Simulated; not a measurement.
# Cs$_{2}$NaYF$_{6}$: a changed input and its effect

System: Cs$_{2}$NaYF$_{6}$ (Fm-3m, 10 atoms in the cell).
Method of the first run: DFT with PBE, PAW plane waves, no spin polarisation.

The structure derives from an entry of the Crystallography Open Database. Text and figures count atoms from 1; the logs count them from 0 in places.

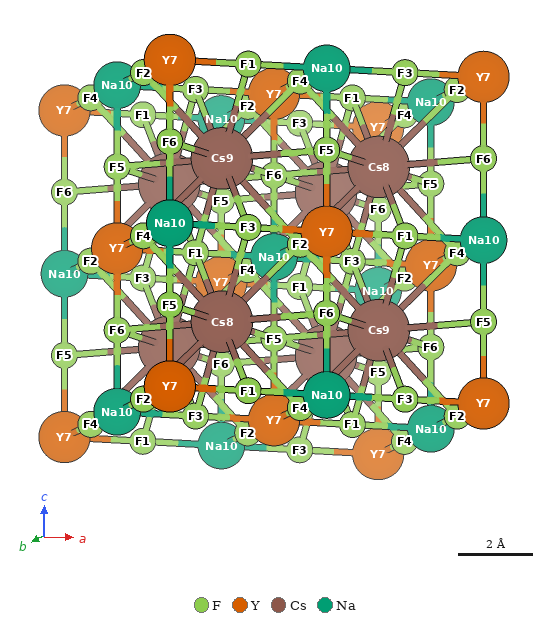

**Figure 1.** The structure (ball-and-stick view of the cell 4 times as large as that of the calculation, set on its symmetry axes, seen at an oblique angle; atoms are numbered from 1 in the order of the input).

Input, the first run:
```yaml
crystal:
  lattice:
    - [0.0, 4.522803, 4.522803]
    - [4.522803, 0.0, 4.522803]
    - [4.522803, 4.522803, 0.0]
  atoms:
    - { symbol: F, position: [0.75, 0.25, 0.25] }
    - { symbol: F, position: [0.25, 0.75, 0.25] }
    - { symbol: F, position: [0.25, 0.75, 0.75] }
    - { symbol: F, position: [0.75, 0.25, 0.75] }
    - { symbol: F, position: [0.25, 0.25, 0.75] }
    - { symbol: F, position: [0.75, 0.75, 0.25] }
    - { symbol: "Y", position: [0.0, 0.0, 0.0] }
    - { symbol: Cs, position: [0.25, 0.25, 0.25] }
    - { symbol: Cs, position: [0.75, 0.75, 0.75] }
    - { symbol: Na, position: [0.5, 0.5, 0.5] }
  symmetry: { tolerance: 0.0003 }
kpoints:
  mp_grid: { grid: [4, 4, 4], shift: [0, 0, 0] }
magnetization:
  spin_polarized: false
scf:
  occupations: { method: fermi_dirac }
hamiltonian:
  pseudopotentials: { kind: paw }
  xc: pbe
basis:
  ecutwfc: 420
output:
  forces: true
  stress: true
  eigenvalues: true
  write_density: true
  write_potential: true
  elf: true
  volumetric_format: npy
```

Command:
```bash
dft run input.yaml --threads 1 --pin off --max-ram 2560MiB --backend cpu --events-out ev --progress --plain --runs-dir out
```

Hardware: 1 thread of Arm Neoverse V2, 24 GiB of memory available, shared host.

Output, shortened to warnings, some set-up lines, iterations and results (the first run):
```
Basis set: ecut = 420 eV, 3695 PW (Γ), exchange–correlation on 90×90×90 points (8 copies of the dense FFT grid, shifted against one another)
Symmetry: 48 space group operations
k-points: 8 of 64
Initial density: superposition of atomic densities (neutral atoms: chi_scale 0, normalization atom), corrected by the library's trained network
[...]
SCF iter   1: F=—  HF=-21543.171310 eV  |F-HF|=—  |Δ(HF+E_count)|=         —  Δρ=3.70e-4  dr2=6.38e-5  ethr=1.77e-3  ⟨swp⟩=7.9  Hψ=1756  notcnv=0
SCF iter   2: F=—  HF=-21543.172126 eV  |F-HF|=—  |Δ(HF+E_count)|=   8.16e-4  Δρ=2.79e-4  dr2=5.46e-5  ethr=7.97e-8  ⟨swp⟩=3.0  Hψ=1016  notcnv=0
SCF iter   3: F=—  HF=-21543.172272 eV  |F-HF|=—  |Δ(HF+E_count)|=   1.45e-4  Δρ=1.19e-4  dr2=4.45e-6  ethr=6.82e-8  ⟨swp⟩=2.0  Hψ=562  notcnv=0
SCF iter   4: F=—  HF=-21543.172359 eV  |F-HF|=—  |Δ(HF+E_count)|=   8.76e-5  Δρ=4.41e-5  dr2=1.78e-6  ethr=5.56e-9  ⟨swp⟩=2.0  Hψ=692  notcnv=0
SCF iter   5: F=-21543.172363 eV  HF=-21543.172363 eV  |F-HF|=2.11e-8  |Δ(HF+E_count)|=   4.00e-6  Δρ=6.88e-6  dr2=6.10e-8  ethr=2.23e-9  ⟨swp⟩=2.0  Hψ=575  notcnv=0
SCF iter   6: F=-21543.172363 eV  HF=-21543.172363 eV  |F-HF|=1.75e-10  |Δ(HF+E_count)|=   1.65e-8  Δρ=7.94e-7  dr2=6.27e-10  ethr=7.63e-11  ⟨swp⟩=10.8  Hψ=2600  notcnv=0
SCF 1 converged in 6 iterations: F = -21543.172363 eV  dr2 = 6.27e-10
SCF converged after 6 iterations
Free energy (F): -21543.172363 eV
Harris-Foulkes:  -21543.172363 eV  (|F-HF|=1.75e-10)
Internal energy: -21543.172363 eV  (E = F + TS)
E sigma→0 (E₀):  -21543.172363 eV
Fermi energy:    6.115908 eV
--- Per-component energies (eV) ---
  E_band       = -573.400555
  E_kinetic    = 1951.959090
  E_local      = -6237.417044  (includes V_loc(G=0)·N_el)
  E_nonlocal   = 664.391850
  E_hartree    = 2349.883436
  E_xc         = -1045.576741
  E_vxc        = -1123.048537  (∫ρ·V_xc dr)
  E_paw        = -14423.758820  (= ΣΔE_a)
  E_vpaw       = -529.065585  (= ΣTr[D̂ρ^β])
  E_aug_tail   = 0.012393  (compensation charges beyond the density's cutoff)
  E_ewald      = -4802.666525
  E_smearing   = -0.000000  (= −TS)
  E_closure    = 0.000000  (closes the sum)
  Σ components = -21543.172363   (vs F -21543.172363, Δ=0.00e0)
--- Forces (eV/Å), atoms counted from 1 ---
  atom   1  F     -1.09558646    -0.00000000    -0.00000000
  atom   2  F      0.00000000    -1.09558646     0.00000000
  atom   3  F      1.09558646     0.00000000     0.00000000
  atom   4  F     -0.00000000     1.09558646    -0.00000000
  atom   5  F     -0.00000000    -0.00000000    -1.09558646
  atom   6  F      0.00000000    -0.00000000     1.09558646
  atom   7  Y     -0.00000000     0.00000000    -0.00000000
  atom   8  Cs     0.00000000    -0.00000000    -0.00000000
  atom   9  Cs    -0.00000000     0.00000000     0.00000000
  atom  10  Na     0.00000000    -0.00000000    -0.00000000
  max |Σ_I F_I| component: 4.44e-16 eV/Å
--- Stress (GPa, compression-positive) ---
       -0.624196       0.000000      -0.000000
       -0.000000      -0.624196       0.000000
        0.000000       0.000000      -0.624196
  P = ⅓ Tr σ = -0.6242 GPa (-6.242 kbar)
```

For the second run the input was changed thus:
```diff
+  convergence: { dr2_threshold: 1.0e-11 }
+  algorithm: density_mixing
-  ecutwfc: 420
+  ecutwfc: "700 eV"
```

How does the second run compare with the first run?

The free energy of the second run is 3.3 meV per atom lower, which comes mainly from the change of cutoff or grids; a solver setting shouldn't move a converged energy. More plane waves can only lower the energy of a fixed Hamiltonian, so the higher cutoff gives the lower value. The SCF takes 10 iterations against 6. The plane waves at Γ go from 3695 to 7799. On the same kind of shared host the second run took about 2.3 times as long.

Output, shortened to warnings, some set-up lines, iterations and results (the second run):
```
Basis set: ecut = 700 eV, 7799 PW (Γ), exchange–correlation on 120×120×120 points (8 copies of the dense FFT grid, shifted against one another)
Symmetry: 48 space group operations
k-points: 8 of 64
Initial density: superposition of atomic densities (neutral atoms: chi_scale 0, normalization atom), corrected by the library's trained network
[...]
SCF iter   1: F=—  HF=-21543.204847 eV  |F-HF|=—  |Δ(HF+E_count)|=         —  Δρ=5.52e-4  dr2=1.33e-4  ethr=1.77e-3  ⟨swp⟩=8.1  Hψ=1786  notcnv=0
SCF iter   2: F=—  HF=-21543.205364 eV  |F-HF|=—  |Δ(HF+E_count)|=   5.17e-4  Δρ=3.33e-4  dr2=1.05e-4  ethr=1.67e-7  ⟨swp⟩=2.9  Hψ=964  notcnv=0
SCF iter   3: F=—  HF=-21543.205413 eV  |F-HF|=—  |Δ(HF+E_count)|=   4.95e-5  Δρ=1.86e-4  dr2=1.54e-5  ethr=1.32e-7  ⟨swp⟩=2.0  Hψ=532  notcnv=0
SCF iter   4: F=—  HF=-21543.205531 eV  |F-HF|=—  |Δ(HF+E_count)|=   1.18e-4  Δρ=6.70e-5  dr2=5.90e-6  ethr=1.92e-8  ⟨swp⟩=2.0  Hψ=692  notcnv=0
SCF iter   5: F=—  HF=-21543.205743 eV  |F-HF|=—  |Δ(HF+E_count)|=   2.12e-4  Δρ=2.19e-5  dr2=6.85e-7  ethr=7.37e-9  ⟨swp⟩=2.0  Hψ=498  notcnv=0
SCF iter   6: F=—  HF=-21543.205743 eV  |F-HF|=—  |Δ(HF+E_count)|=   1.51e-7  Δρ=3.51e-6  dr2=1.89e-8  ethr=8.57e-10  ⟨swp⟩=2.0  Hψ=532  notcnv=0
SCF iter   7: F=—  HF=-21543.205743 eV  |F-HF|=—  |Δ(HF+E_count)|=   4.47e-9  Δρ=1.21e-6  dr2=2.76e-9  ethr=2.36e-11  ⟨swp⟩=2.2  Hψ=627  notcnv=0
SCF iter   8: F=—  HF=-21543.205743 eV  |F-HF|=—  |Δ(HF+E_count)|=  5.46e-10  Δρ=5.02e-7  dr2=4.25e-10  ethr=3.45e-12  ⟨swp⟩=2.0  Hψ=520  notcnv=0
SCF iter   9: F=—  HF=-21543.205743 eV  |F-HF|=—  |Δ(HF+E_count)|=  9.82e-11  Δρ=1.20e-7  dr2=2.45e-11  ethr=1.00e-12  ⟨swp⟩=2.6  Hψ=636  notcnv=0
SCF iter  10: F=-21543.205743 eV  HF=-21543.205743 eV  |F-HF|=3.64e-12  |Δ(HF+E_count)|=  3.64e-12  Δρ=1.27e-8  dr2=1.91e-13  ethr=1.00e-12  ⟨swp⟩=9.8  Hψ=1821  notcnv=0
SCF 1 converged in 10 iterations: F = -21543.205743 eV  dr2 = 1.91e-13
SCF converged after 10 iterations
Free energy (F): -21543.205743 eV
Harris-Foulkes:  -21543.205743 eV  (|F-HF|=3.64e-12)
Internal energy: -21543.205743 eV  (E = F + TS)
E sigma→0 (E₀):  -21543.205743 eV
Fermi energy:    6.116238 eV
--- Per-component energies (eV) ---
  E_band       = -573.365064
  E_kinetic    = 1951.288650
  E_local      = -6237.381339  (includes V_loc(G=0)·N_el)
  E_nonlocal   = 664.972244
  E_hartree    = 2349.905357
  E_xc         = -1045.406504
  E_vxc        = -1122.831234  (∫ρ·V_xc dr)
  E_paw        = -14423.918524  (= ΣΔE_a)
  E_vpaw       = -529.224980  (= ΣTr[D̂ρ^β])
  E_aug_tail   = 0.000899  (compensation charges beyond the density's cutoff)
  E_ewald      = -4802.666525
  E_smearing   = -0.000000  (= −TS)
  E_closure    = -0.000000  (closes the sum)
  Σ components = -21543.205743   (vs F -21543.205743, Δ=0.00e0)
--- Forces (eV/Å), atoms counted from 1 ---
  atom   1  F     -1.09620413    -0.00000000    -0.00000000
  atom   2  F      0.00000000    -1.09620413    -0.00000000
  atom   3  F      1.09620413     0.00000000    -0.00000000
  atom   4  F     -0.00000000     1.09620413    -0.00000000
  atom   5  F      0.00000000     0.00000000    -1.09620413
  atom   6  F     -0.00000000     0.00000000     1.09620413
  atom   7  Y     -0.00000000     0.00000000    -0.00000000
  atom   8  Cs     0.00000000     0.00000000    -0.00000000
  atom   9  Cs     0.00000000     0.00000000    -0.00000000
  atom  10  Na     0.00000000    -0.00000000    -0.00000000
  max |Σ_I F_I| component: 6.66e-16 eV/Å
--- Stress (GPa, compression-positive) ---
       -0.626656      -0.000000      -0.000000
        0.000000      -0.626656      -0.000000
       -0.000000      -0.000000      -0.626656
  P = ⅓ Tr σ = -0.6267 GPa (-6.267 kbar)
```

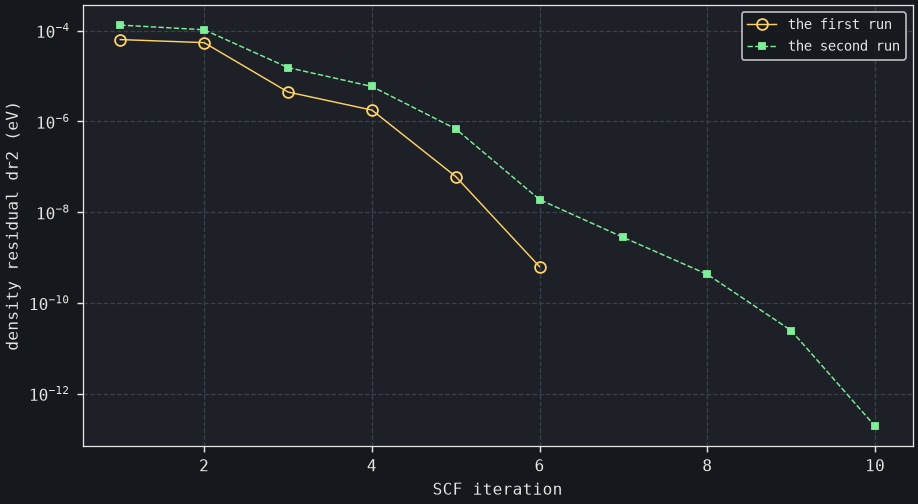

**Figure 2.** Convergence of the two runs: density residual dr2 against the SCF iteration. The first run takes 6 iterations in all, and the second run takes 10.

The two runs side by side:

```csv
quantity,the first run,the second run
outcome,converged,converged
free energy per atom (eV),−2154.3172,−2154.3206
gap on the mesh (eV),7.07,7.07
pressure (GPa),−0.62,−0.63
largest force (eV/Å),1.096,1.096
SCF iterations,6,10
irreducible k-points,8,8
plane waves at Γ,3695,7799
wall time (shared host),4.9 s,12 s
```
